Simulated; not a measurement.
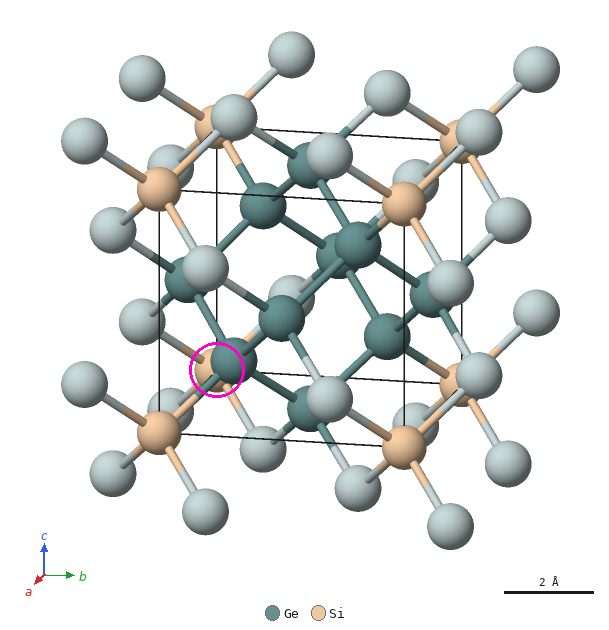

A ball-and-stick picture of a crystal structure, seen slightly off an axis. The conventional unit cell is outlined; an atom on or near a face, edge or corner is repeated at each equivalent position. Atoms of adjacent cells appear where they bond to atoms in the box, in fainter colours.

### What is the chemical formula?

SiGe7. The cell holds 1 Si, 7 Ge, counting shared atoms by their share.

### Identify the Bravais lattice.

Primitive cubic.

### Determine the space group.

P-43m (No. 215), with Ge on 3c, Si on 1a and Ge on 4e.

### Give the coordination number of each element.

Numbers of bonded neighbours, as drawn: Si 4 and Ge 4.

The cell started as a structure listed in the Materials Project, with elements exchanged, so it need not be a known form of the compound. The geometry is the end of a relaxation with DFT PBE, scalar-relativistic, plane waves, PAW.

Time and hardware: the PBE cell relaxation behind this (8 atoms in its input) took 33 s on one thread of AMD EPYC 9R45 (Zen 5), with a peak memory of 0.53 GiB. The host was shared, and the program was a development build.
